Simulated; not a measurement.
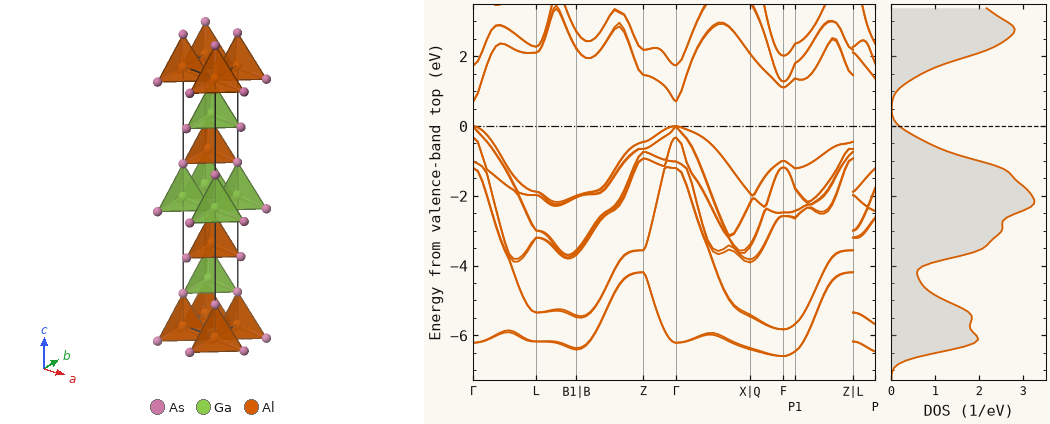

Band structure and density of states, beside the structure. Energies are counted from the top of the valence band. The DOS curve is built from the levels of the k mesh with Gaussians 0.55 eV wide, which also blur the band edges; ripples of that width can come from the mesh.

Input of the run:

```yaml
crystal:
  lattice:
    - [2.0056614335, 1.1579691685, 6.5458783057]
    - [-2.0056614335, 1.1579691685, 6.5458783057]
    - [0.0, -2.3159383371, 6.5458783057]
  atoms:
    - { symbol: As, position: [0.37473107, 0.37473107, 0.37473107] }
    - { symbol: As, position: [0.87515576, 0.87515576, 0.87515576] }
    - { symbol: Ga, position: [0.49987105, 0.49987105, 0.49987105] }
    - { symbol: Al, position: [0.00024112, 0.00024112, 0.00024112] }
hamiltonian:
  xc: pbesol
  pseudopotentials: { kind: paw_fr }
magnetization:
  noncollinear: true
  spin_orbit: true
kpoints:
  mp_grid: { grid: [8, 8, 8] }
  band_path:
    path:
      - [[0.0, 0.0, 0.0], [0.5, 0.0, 0.0], [0.5, 0.1875291921, -0.1875291921]]
      - [[0.8124708079, 0.5, 0.1875291921], [0.5, 0.5, 0.5], [0.0, 0.0, 0.0], [0.3437645961, 0.0, -0.3437645961]]
      - [[0.6562354039, 0.3437645961, 0.0], [0.5, 0.5, 0.0], [0.6562354039, 0.6562354039, 0.1875291921], [0.5, 0.5, 0.5]]
      - [[0.5, 0.0, 0.0], [0.8124708079, 0.3437645961, 0.3437645961]]
    npoints: 14
scf:
  occupations: { method: fermi_dirac, width: 0.05 }
  n_extra_bands: 10
output:
  forces: true
  stress: true
  eigenvalues: true
  fatbands: false
```

System: AlGaAs₂, space group R3m (No. 160), 4 atoms in the primitive cell.

PBEsol, built-in PAW, spin-orbit coupling, no magnetisation, 8×8×8 k mesh, 420 eV cutoff, Fermi-Dirac smearing of 0.05 eV.

Metal, semiconductor or insulator, and what is the gap?

Answer. A semiconductor. The gap along this path is 0.71 eV and direct: both edges lie at Γ.

What are the direct gaps at P1, L and F?

Answer. The direct gaps are 2.58 eV at P1, 3.99 eV at L and 2.10 eV at F.

The PAW data sets were made with another functional. LDA, GGA and most meta-GGA functionals understate gaps. The cell comes from a database of computed structures, and whether it is the stable form of this composition wasn't checked. In reduced coordinates of the cell that was run, L is (0.5, 0, 0), B1 is (0.5, 0.188, −0.188), B is (0.812, 0.5, 0.188), Z is (0.5, 0.5, 0.5), X is (0.344, 0, −0.344), Q is (0.656, 0.344, 0), F is (0.5, 0.5, 0), P1 is (0.656, 0.656, 0.188) and P is (0.812, 0.344, 0.344).

Time and hardware: the PBEsol band structure with spin-orbit coupling behind this (4 atoms in its input) needed 93 s of wall time on 2 threads of Arm Neoverse V2, with a peak memory of 0.96 GiB. Launch command: `dft run input.yaml --threads 2 --pin off --max-ram 5632MiB --backend cpu --events-out ev --progress --plain --runs-dir out`. The host was shared, and the program was a development build.
